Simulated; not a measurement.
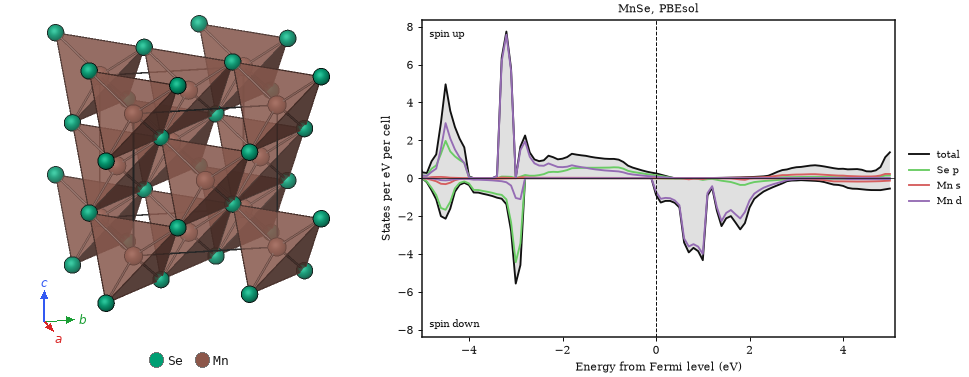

Density of states, beside the structure. Energies are counted from the Fermi level. The partial curves are projected on Löwdin-orthogonalised atomic shells. Spin-down states are drawn negative.

System: zincblende MnSe, space group F-43m, 2 atoms in the primitive cell; cubic a = 5.820 Å.

Computed with an electronic-structure code: PBEsol, built-in PAW, collinear spin, ferromagnetic start, no spin-orbit coupling, 8×8×8 k mesh in the self-consistent step, 420 eV cutoff, Fermi-Dirac smearing of 0.05 eV.

> Metal or insulator, and how many states lie at the Fermi level?

It is a metal. The density of states is about 1 per eV and cell at the Fermi level (mean within 0.1 eV) and changes fast nearby: within 0.3 eV it runs from 0.29 to 1.5 per eV and cell.

> Where is the centre of the Mn d band?

Over the range shown, the centre of the Mn d weight lies 1.1 eV below the Fermi level, and about 54 % of the shell is filled. The centres of the two spins are 3.9 eV apart (the exchange splitting).

> Is the cell magnetic? Give the net moment.

The two spin channels differ: the cell has a net moment of 4.9 μB, with spin up in the majority.

The density of states comes from the program's own step for it, whose mesh and broadening can differ from those of the self-consistent step. The run ends ferromagnetic, with 4.87 μB a cell. A cell with one magnetic atom can't hold antiferromagnetic order, which such compounds often take. Semilocal functionals often make such compounds metallic where correlation or magnetic order opens a gap, which also shifts bond lengths. Spin-orbit coupling is left out, which matters for Se. The PAW data sets were made with another functional.

Run time: the run behind this (2 atoms in its input) took 4.4 s of wall time on 2 threads of Intel Xeon 6975P-C (Granite Rapids), with a peak memory of 0.43 GiB. The command was `dft run input.yaml --threads 2 --pin off --max-ram 5632MiB --backend cpu --events-out ev --progress --plain --runs-dir out`. The host was shared, and the program was a development build.
